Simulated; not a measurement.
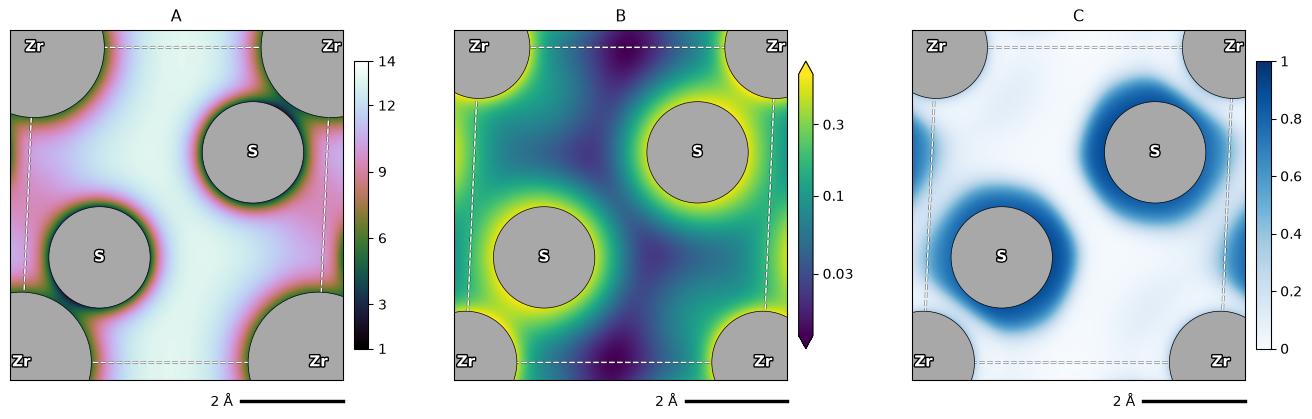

ZrS2: 3 fields on the (11̄0) plane of the conventional cell, with unlabelled colour scales. Grey discs cover the atomic cores.

Space group P-1; changed on purpose from its base cell (equal xy, yz and zx shear strains of -3 %, PAW files); not relaxed (largest force 0.4 eV/Å).

Theory: DFT, PBEsol, PAW with the program's default frozen-core files, scalar-relativistic.

Input

```
crystal:
  lattice:
    - [3.6299990406, -0.0544499856, -0.0544499856]
    - [-1.8621545911, 3.1708963776, -0.019930078]
    - [-0.08775, -0.08775, 5.85]
  atoms:
    - { symbol: Zr, position: [0.0, 0.0, 0.0] }
    - { symbol: S, position: [0.3333333333, 0.6666666667, 0.2492] }
    - { symbol: S, position: [0.6666666667, 0.3333333333, 0.7508] }
kpoints:
  mp_grid: { grid: [10, 10, 5] }
scf:
  occupations: { method: fermi_dirac, width: 0.01 }
hamiltonian:
  xc: pbesol
  pseudopotentials: { kind: paw }
output:
  forces: true
  stress: true
  eigenvalues: true
  efg: { contact_densities: true }
  write_density: true
  write_potential: true
  elf: true
  volumetric_format: npy
```

Launched as:

```sh
dft run input.yaml --threads 1 --pin off --max-ram 6144MiB --backend cpu --events-out ev --progress --plain --runs-dir out
```

Below, planes, directions and counts refer to the conventional cell (a = 3.58 Å, b = 3.63 Å, c = 5.85 Å, α = 88.29°, β = 87.64°, γ = 61.28°).

> The panels show electron localisation function, electrostatic potential energy of an electron and valence pseudo-density in some order. Assign them.

Panel A: electrostatic potential energy of an electron (low next to the atoms, rising into the space between them). Panel B: valence pseudo-density. Panel C: electron localisation function. From the grid: Zr–S (2.58 Å): ρ at the midpoint is about 0.42 e/Å³; the ELF peaks at about 0.85 in the valence shell of S, 0.8 Å from its nucleus, and is about 0.40 at the midpoint.

The run behind this (3 atoms in its input) took 11 s of wall time on one thread of Intel Xeon 6975P-C (Granite Rapids), with a peak memory of 0.57 GiB. The host was shared with other jobs. The program was a development build.
